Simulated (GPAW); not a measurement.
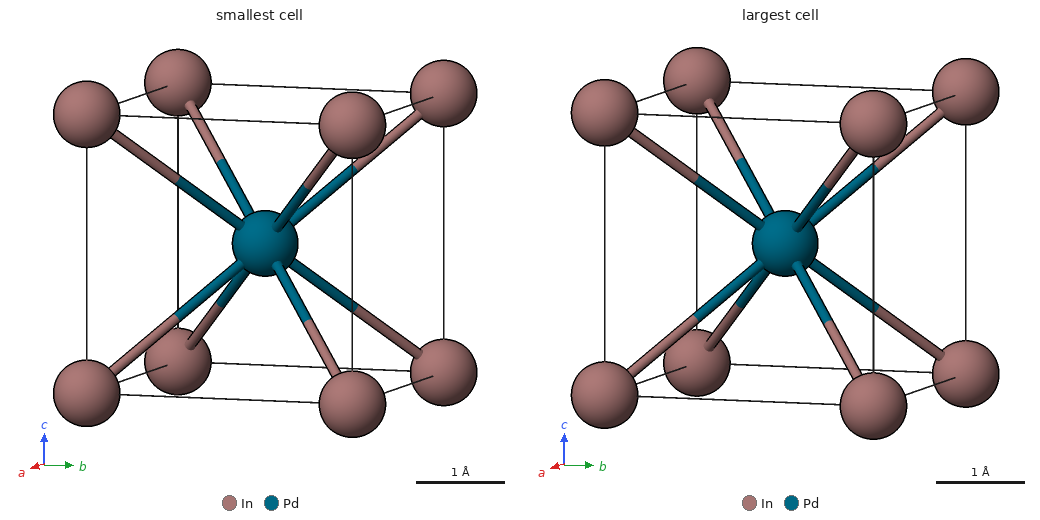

InPd, caesium chloride (CsCl, B2) type, space group Pm-3m (No. 221), relaxed (cell and atoms, zero pressure) with five choices of dispersion term on top of PBEsol; the smallest and the largest of the relaxed conventional cells are drawn to one scale (sticks follow a distance rule). The start was a structure listed in the Materials Project. It needn't be the stable form of this composition.

Alike in all runs: GPAW 26.7.0; functional PBEsol; potentials PAW data sets generated in the run's folder for this functional; cutoff 600 eV; k mesh 8 × 8 × 8 on the run's cell of 2 atoms; occupations fermi-dirac, width 0.05 eV; no spin polarisation; no spin-orbit coupling. All runs are metallic.

| level | volume (Å³/atom) | a (Å) |
| --- | --- | --- |
| D3(BJ) | 16.49 | 3.207 |
| D3(BJ)-ATM | 16.61 | 3.215 |
| none | 17.08 | 3.245 |
| D4 | 16.80 | 3.227 |
| D3 | ? | ? |

**What does D3 give?**

Volume 16.71 Å³/atom; a 3.221 Å. That is between D3(BJ)-ATM and D4 in volume.

**Order the levels by the relaxed volume, smallest first.**

D3(BJ) (16.49 Å³/atom), D3(BJ)-ATM (16.61 Å³/atom), D3 (16.71 Å³/atom), D4 (16.80 Å³/atom), none (17.08 Å³/atom). Rows within a few tenths of a per cent can't be told apart.

Caveat: the grids may change between steps; pairwise dispersion terms can overbind metals strongly.

Timing: 5 timed runs behind this (inputs of 2 atoms) took 52 to 68 s of wall time each (median 66 s), on one thread of Arm Neoverse V1. For example: PBEsol cell relaxation, 52 s; PBEsol+D3 cell relaxation, 65 s; PBEsol+D3(BJ) cell relaxation, 66 s; PBEsol+D4 cell relaxation, 68 s. Each time covers all that its run computed. The hosts were shared, so the times are rough.
